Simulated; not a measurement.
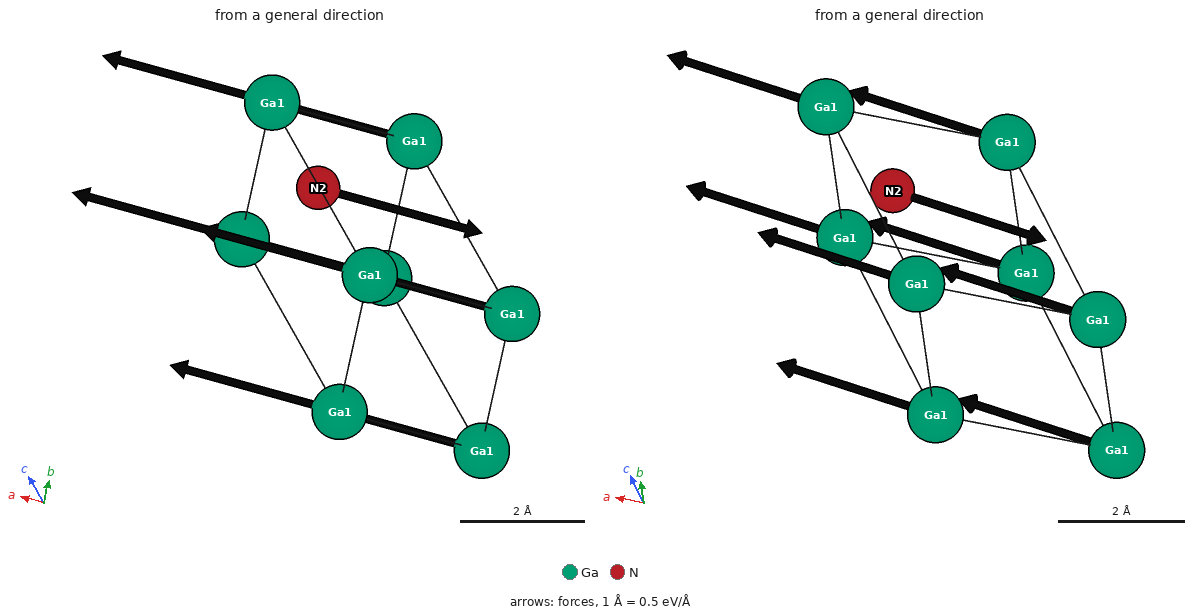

Spheres-only model, viewed from two general directions. One simulation cell is framed, with atoms on its boundary repeated. The arrows are the computed forces on the atoms.

System: GaN. Results below were computed with DFT PBE, scalar-relativistic, plane waves, PAW; the settings were an energy cutoff of 420 eV, the zone sampled with 10×10×10 points, Gaussian smearing of 0.05 eV, no spin polarisation.

> Do the forces show a relaxed structure?

No. The atoms still feel forces of up to about 1.2 eV/Å, far above a usual threshold of 0.01 to 0.03 eV/Å.

> Which atom feels the largest force?

Ga1 and N2, about 1.2 eV/Å.

Starting structure: a structure listed in the Materials Project. The cell was then strained or its atoms displaced on purpose. The program was used for an electronic-structure calculation on it.

Timing: the PBE single point behind this (2 atoms in its input) needed 2.4 s of wall time on 2 threads of Arm Neoverse V2, with a peak memory of 0.35 GiB. The host was shared with other jobs. The program was a development build.
